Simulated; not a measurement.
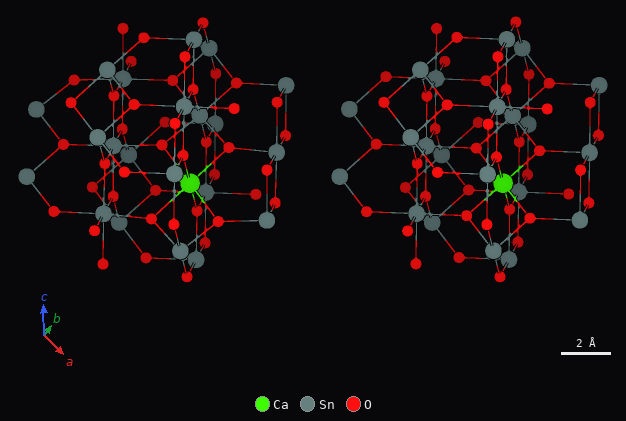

Two geometries of a defect cell of composition CaSn15O32, drawn at one scale. One is the start of a relaxation, the other its converged end. The picture is a ball-and-stick view of the atoms within 5.8 Å of the atom that moves most (axes of the cell of the calculation (origin shifted)), seen slightly off an axis.

All numbers below come from DFT PBE, scalar-relativistic, plane waves, PAW. Set-up: plane-wave cutoff 420 eV; k-point mesh 2 × 2 × 2; occupations gaussian; smearing width 0.01 eV; mesh shifted by (0.5, 0.5, 0.5); no spin polarisation; atoms relaxed in a fixed cell; force threshold 0.025 eV/Å; at most 45 steps.

Which geometry has the lower energy?

Answer. The left one is the relaxed one. Case: Ca on a Sn site (a), charge +0, atoms relaxed at the host's cell. The largest moves, 0.17 Å, are those of O atoms. Largest moves by element: O 0.17 Å, Sn 0.03 Å. Ca stays in place. The lattice vectors keep their values. Near-neighbour distances that change, for instance: Ca–O 2.089 → 2.257 Å, Ca–O 2.093 → 2.218 Å, O–Sn 2.093 → 2.027 Å, O–Sn 2.093 → 2.071 Å. Among the angles between lasting bonds that change: O–Sn–O 78.4° → 86.6°, Sn–O–Sn 129.2° → 137.4°, Ca–O–Sn 129.2° → 124.1°. Over 4 geometry steps the energy falls by 1.182 eV per cell of the calculation. Largest force component: 2.1 eV/Å at the start, 0.0038 eV/Å at the end.

Cost: the PBE relaxation behind this (48 atoms in its input) took 2.8 min of wall time on 4 threads of AMD EPYC 7R43 (Zen 3), with a peak memory of 2.3 GiB. The command was `dft run input.yaml --threads 4 --pin off --max-ram 6144MiB --backend cpu --events-out ev --progress --plain --runs-dir out`. The machine was shared with other jobs. The program was a development build.
